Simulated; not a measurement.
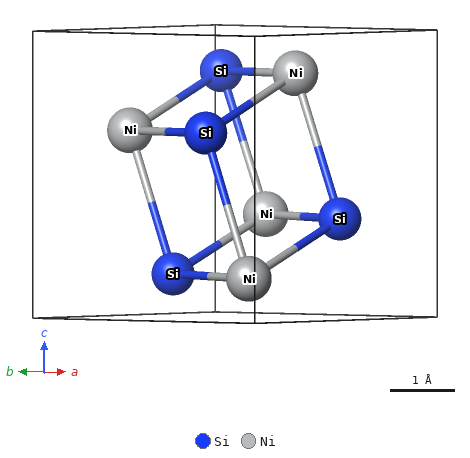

Figure 1. The structure (ball-and-stick view of the cell of the calculation, seen at an oblique angle).

**NiSi: single-point calculation**

The run: single-point calculation of NiSi (8 atoms in the cell). Method and program: DFT r2SCAN, scalar-relativistic, plane waves, PAW, no spin polarisation.

The structure derives from a Materials Project entry.

## The input
```yaml
crystal:
  lattice:
    - [4.503694, 0.0, 0.0]
    - [0.0, 4.503694, 0.0]
    - [0.0, 0.0, 4.503694]
  atoms:
    - { symbol: Si, position: [0.65317, 0.15317, 0.34683] }
    - { symbol: Si, position: [0.15317, 0.34683, 0.65317] }
    - { symbol: Si, position: [0.34683, 0.65317, 0.15317] }
    - { symbol: Si, position: [0.84683, 0.84683, 0.84683] }
    - { symbol: Ni, position: [0.350496, 0.850496, 0.649504] }
    - { symbol: Ni, position: [0.850496, 0.649504, 0.350496] }
    - { symbol: Ni, position: [0.649504, 0.350496, 0.850496] }
    - { symbol: Ni, position: [0.149504, 0.149504, 0.149504] }
basis:
  ecutwfc: 500
kpoints:
  mp_grid: { grid: [4, 4, 4] }
hamiltonian:
  xc: r2scan
scf:
  occupations: { method: gaussian, width: 0.1 }
output:
  forces: true
  stress: true
  eigenvalues: true
```

Run as:
```bash
dft run input.yaml --threads 4 --pin off --max-ram 10240MiB --backend cpu --events-out ev --progress --plain --runs-dir out
```

## Output
```
Engine: dft, x86_64-unknown-linux-gnu
Pseudopotentials: kind: paw
Pseudopotential: Si, paw, valence charge 4, recommended cutoff 500 eV (meta_gga), Si.paw
Pseudopotential: Ni, paw, valence charge 18, recommended cutoff 500 eV (meta_gga), Ni.paw
Functional definition: r2SCAN
  parameter k0 = 0.174
  parameter k1 = 0.065
  parameter a1 = 4.9479
  exchange = r2scan_x(k0 = k0, k1 = k1, a1 = a1)
  correlation = r2scan_c
Crystal: 8 atoms, lattice volume = 91.350 Å³
Basis set: ecut = 500 eV, 2325 PW (Γ), exchange–correlation on 144×144×144 points (64 copies of the dense FFT grid, shifted against one another)
Bands: 53, of which v1, the nominal top of the filled ones, is band 44 counted from 1 (43 counted from 0)
Symmetry: 12 space group operations
Space group: P213 (ITA 198), of the structure as read, at distance tolerance 4.5e-5 Å
k-points: 11 of 64 (time reversal used)
Non-local potential: Si, projectors of the file, l = 0: 2, l = 1: 2, l = 2: 2
Non-local potential: Ni, projectors of the file, l = 0: 3, l = 1: 2, l = 2: 3, l = 3: 1
PAW form: soft (Blöchl's): semilocal exchange-correlation on the pseudo side does not see the compensation charge
PAW frozen core: Si, regenerated for the run's functional (the file was generated under x = pbe(κ = 0.804, μ = 0.2195149727645171), c = pbe(β = 0.06672455060314922))
PAW frozen core: Ni, regenerated for the run's functional (the file was generated under x = pbe(κ = 0.804, μ = 0.2195149727645171), c = pbe(β = 0.06672455060314922))
PAW one-centre angular grid: Si, 302 points (default); XC on 160 Gauss nodes
PAW one-centre angular grid: Ni, 590 points (default); XC on 160 Gauss nodes
Initial density: superposition of atomic densities (neutral atoms: chi_scale 0, normalization atom), corrected by the library's trained network
Initial wavefunctions: pseudopotential atomic-orbital guess
Functional: x = r2scan, c = r2scan; τ floored in thin density (d = 2e-4 eV/Å³)
SCF iter   1: F=—  HF=-25940.057933 eV  |F-HF|=—  |Δ(HF+E_count)|=         —  Δρ=2.87e-2  dr2=6.14e-1  dr2_τ=2.28e-1  ethr=1.77e-3  ⟨swp⟩=7.1  Hψ=2325  notcnv=0  defer=1
preconditioner: auto → Kerker (q_TF=auto, 2.711 Å⁻¹)  [metal: Δε(μ)=0.024 eV  Ē_g=7.579 eV  σ=0.100 eV  W_gap=0.13  n_scr=26 (ndim 8)  ℏωp=29.1 eV  f_vac=0.000  D(μ)=4.52/eV (n_scr^D=32)]
SCF iter   2: F=—  HF=-25940.337677 eV  |F-HF|=—  |Δ(HF+E_count)|=   2.80e-1  Δρ=2.03e-2  dr2=1.90e-1  dr2_τ=3.30e-3  ethr=6.98e-4  ⟨swp⟩=2.8  Hψ=1091  notcnv=0  defer=28
SCF iter   3: F=—  HF=-25940.298245 eV  |F-HF|=—  |Δ(HF+E_count)|=   3.94e-2  Δρ=8.26e-3  dr2=5.49e-2  dr2_τ=1.38e-4  ethr=2.16e-4  ⟨swp⟩=2.9  Hψ=1083  notcnv=0  defer=28
SCF iter   4: F=—  HF=-25940.290933 eV  |F-HF|=—  |Δ(HF+E_count)|=   7.31e-3  Δρ=2.30e-3  dr2=2.99e-3  dr2_τ=4.89e-5  ethr=6.23e-5  ⟨swp⟩=1.8  Hψ=719  notcnv=0  defer=28
SCF iter   5: F=—  HF=-25940.290798 eV  |F-HF|=—  |Δ(HF+E_count)|=   1.35e-4  Δρ=8.74e-4  dr2=4.72e-4  dr2_τ=1.34e-5  ethr=3.40e-6  ⟨swp⟩=2.0  Hψ=906  notcnv=0  defer=28
SCF iter   6: F=—  HF=-25940.290745 eV  |F-HF|=—  |Δ(HF+E_count)|=   5.29e-5  Δρ=6.50e-4  dr2=1.92e-4  dr2_τ=1.00e-6  ethr=5.37e-7  ⟨swp⟩=2.0  Hψ=865  notcnv=0  defer=28
SCF iter   7: F=—  HF=-25940.290764 eV  |F-HF|=—  |Δ(HF+E_count)|=   1.89e-5  Δρ=2.27e-4  dr2=2.23e-5  dr2_τ=1.87e-7  ethr=2.18e-7  ⟨swp⟩=1.5  Hψ=713  notcnv=0  defer=28
SCF iter   8: F=—  HF=-25940.290749 eV  |F-HF|=—  |Δ(HF+E_count)|=   1.43e-5  Δρ=6.18e-5  dr2=2.20e-6  dr2_τ=1.21e-8  ethr=2.53e-8  ⟨swp⟩=2.5  Hψ=948  notcnv=0  defer=28
SCF iter   9: F=—  HF=-25940.290749 eV  |F-HF|=—  |Δ(HF+E_count)|=   8.13e-9  Δρ=2.33e-5  dr2=2.83e-7  dr2_τ=1.84e-9  ethr=2.51e-9  ⟨swp⟩=2.3  Hψ=896  notcnv=0  defer=28
SCF iter  10: F=-25940.290749 eV  HF=-25940.290749 eV  |F-HF|=5.61e-9  |Δ(HF+E_count)|=   1.97e-8  Δρ=3.65e-6  dr2=9.37e-9  dr2_τ=3.97e-11  ethr=1.14e-10  ⟨swp⟩=10.9  Hψ=2748  notcnv=0
SCF 1 converged in 10 iterations: F = -25940.290749 eV  dr2 = 9.37e-9
  greatest PAW one-centre occupation: 1.001 electrons in one spin orbital (limit 2), on the Ni atom at site 7 (counted from 0), in its partial waves of l = 1
```

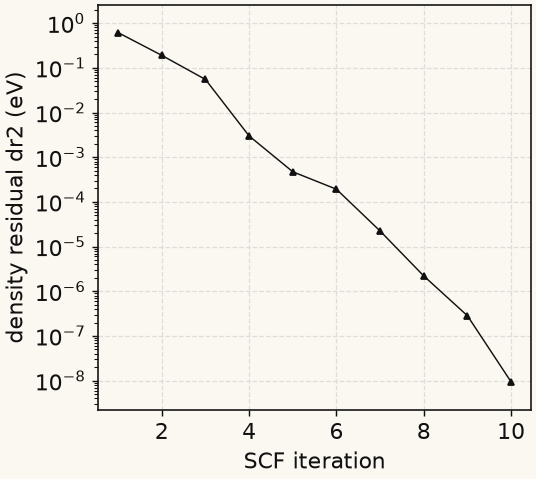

Figure 2. Convergence of the self-consistent field: density residual dr2 against the SCF iteration. The residual falls at every step.

```
SCF converged after 10 iterations
Free energy (F): -25940.290749 eV
Harris-Foulkes:  -25940.290749 eV  (|F-HF|=5.61e-9)
Internal energy: -25940.268233 eV  (E = F + TS)
E sigma→0 (E₀):  -25940.279491 eV
Entropy (-TS):   -0.022516 eV (-2.815 meV/atom)
Fermi energy:    16.477153 eV
--- Per-component energies (eV) ---
  E_band       = -1285.242646
  E_kinetic    = 1313.887192
  E_local      = -17361.066508  (includes V_loc(G=0)·N_el)
  E_nonlocal   = 2664.215437
  E_hartree    = 7503.951380
  E_xc         = -529.261506
  E_vxc        = -681.621393  (∫ρ·V_xc dr)
  E_paw        = -8665.218353  (= ΣΔE_a)
  E_vpaw       = -2273.059843  (= ΣTr[D̂ρ^β])
  E_aug_tail   = 0.000935  (compensation charges beyond the density's cutoff)
  E_vtau       = 44.515297  (kinetic-family band-sum trace: ∫τ·v_τ [+ j·A + Jᵃ·Aᵃ] dr)
  E_ewald      = -10865.270803
  E_core_change = -1.506006  (= ΣΔE_core)
  E_smearing   = -0.022516  (= −TS)
  E_closure    = 0.000000  (closes the sum)
  Σ components = -25940.290749   (vs F -25940.290749, Δ=0.00e0)
--- Forces (eV/Å), atoms counted from 1 ---
  atom   1  Si     0.00360620     0.00360620    -0.00360620
  atom   2  Si     0.00360620    -0.00360620     0.00360620
  atom   3  Si    -0.00360620     0.00360620     0.00360620
  atom   4  Si    -0.00360620    -0.00360620    -0.00360620
  atom   5  Ni     0.02328517     0.02328517    -0.02328517
  atom   6  Ni     0.02328517    -0.02328517     0.02328517
  atom   7  Ni    -0.02328517     0.02328517     0.02328517
  atom   8  Ni    -0.02328517    -0.02328517    -0.02328517
  max |Σ_I F_I| component: 3.12e-17 eV/Å
--- Stress (GPa, compression-positive) ---
       -5.081328       0.000000       0.000000
        0.000000      -5.081328       0.000000
        0.000000       0.000000      -5.081328
  P = ⅓ Tr σ = -5.0813 GPa (-50.813 kbar)
--- Band table (eV; the first three rows and the last of 11) ---
  k-point 0: bands = ["-91.4602", "-91.4551", "-91.4551", "-91.4551", "-50.4937", "-50.4937", "-50.4937", "-50.4733", "-50.3615", "-50.3615", "-50.3615", "-50.3426", "-50.3426", "-50.3351", "-50.3351", "-50.3351", "1.4178", "7.1465", "7.1465", "7.1465", "9.7526", "9.7526", "9.7526", "11.5428", "11.5428", "11.5428", "12.1665", "12.1665", "12.1944", "12.5251", "12.5251", "12.5251", "12.8906", "12.8906", "12.8906", "13.9831", "13.9831", "13.9831", "14.0765", "14.0765", "14.7191", "14.7191", "14.7191", "17.5100", "17.5100", "17.5100", "17.7917", "17.7917", "18.4717", "18.4717", "18.4717", "20.0545", "21.1788"]
  k-point 1: bands = ["-91.4596", "-91.4564", "-91.4549", "-91.4545", "-50.4964", "-50.4946", "-50.4881", "-50.4756", "-50.3667", "-50.3641", "-50.3533", "-50.3420", "-50.3399", "-50.3375", "-50.3373", "-50.3343", "1.8871", "5.2554", "7.4659", "8.1889", "9.2155", "9.9635", "10.3410", "10.9039", "11.0459", "11.7653", "12.2335", "12.2554", "12.4882", "12.5290", "12.5529", "12.6017", "12.7956", "12.8766", "13.1770", "13.6400", "13.8242", "13.9860", "14.1138", "14.1792", "14.5065", "14.5534", "15.5582", "16.4741", "16.4937", "16.6486", "17.2425", "18.5643", "19.0172", "19.0437", "19.8395", "20.5681", "21.0167"]
  k-point 2: bands = ["-91.4582", "-91.4582", "-91.4546", "-91.4546", "-50.4962", "-50.4962", "-50.4813", "-50.4813", "-50.3673", "-50.3673", "-50.3447", "-50.3447", "-50.3396", "-50.3396", "-50.3360", "-50.3360", "3.2422", "3.2422", "8.2650", "8.2650", "9.5797", "9.5797", "10.1962", "10.1962", "11.6364", "11.6364", "12.1287", "12.1287", "12.4025", "12.4025", "12.6043", "12.6043", "13.0231", "13.0231", "13.2803", "13.2803", "13.8593", "13.8593", "14.1894", "14.1894", "14.3245", "14.3245", "15.7319", "15.7319", "16.2260", "16.2260", "19.2927", "19.2927", "19.4535", "19.4535", "20.0621", "20.0621", "21.0440"]
  k-point 10: bands = ["-91.4563", "-91.4563", "-91.4563", "-91.4563", "-50.4890", "-50.4890", "-50.4890", "-50.4890", "-50.3596", "-50.3596", "-50.3596", "-50.3596", "-50.3340", "-50.3340", "-50.3340", "-50.3340", "5.8003", "5.8003", "5.8003", "5.8003", "8.2637", "8.2637", "8.2637", "8.2637", "12.1835", "12.1835", "12.1835", "12.1835", "12.4462", "12.4462", "12.4462", "12.4462", "13.6474", "13.6474", "13.6474", "13.6474", "13.6749", "13.6749", "13.6749", "13.6749", "14.5226", "14.5226", "14.5226", "14.5226", "20.9326", "20.9326", "20.9326", "20.9326", "21.1577", "21.1577", "21.1577", "21.1577", "23.2147"]
```

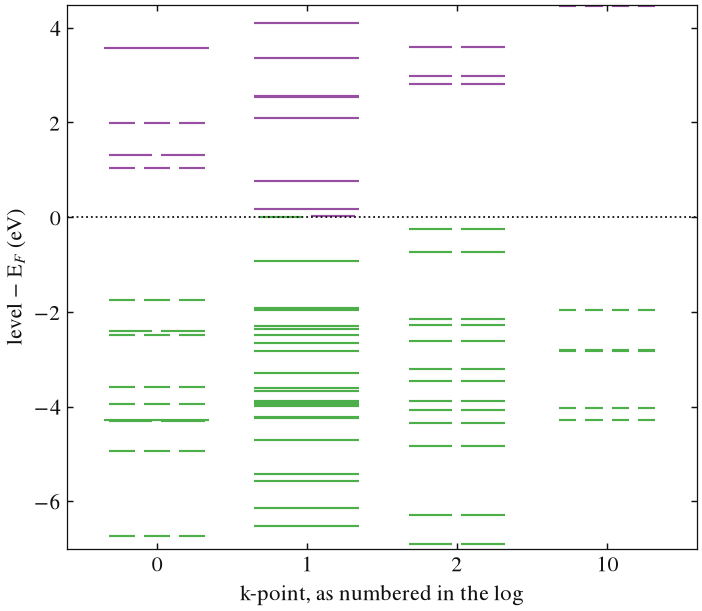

Figure 3. Kohn–Sham levels near the Fermi level (dotted) at the few k-points that the log prints; levels within 0.02 eV of each other stand side by side. The system is metallic on the full mesh.

## Results in brief

- outcome: converged
- space group (tolerance 0.01 Å): P2₁3 (198)
- electrons treated: 88
- free energy: −25940.2907 eV
- Fermi energy: 16.477 eV
- gap on the k-point mesh: none (metallic)
- pressure: −5.08 GPa
- largest force (length of the vector): 0.040 eV/Å
- hardware: 4 threads of Intel Xeon @ 2.70GHz, 189 GiB of memory available, shared host
- wall time: 5.2 s (CPU time 17 s)
- peak memory: 0.58 GiB

## Notes

The run has no spin polarisation, so a magnetic state may lie lower. The cell is under a tension of 5.1 GPa at this level, so it is not at its volume of zero pressure.
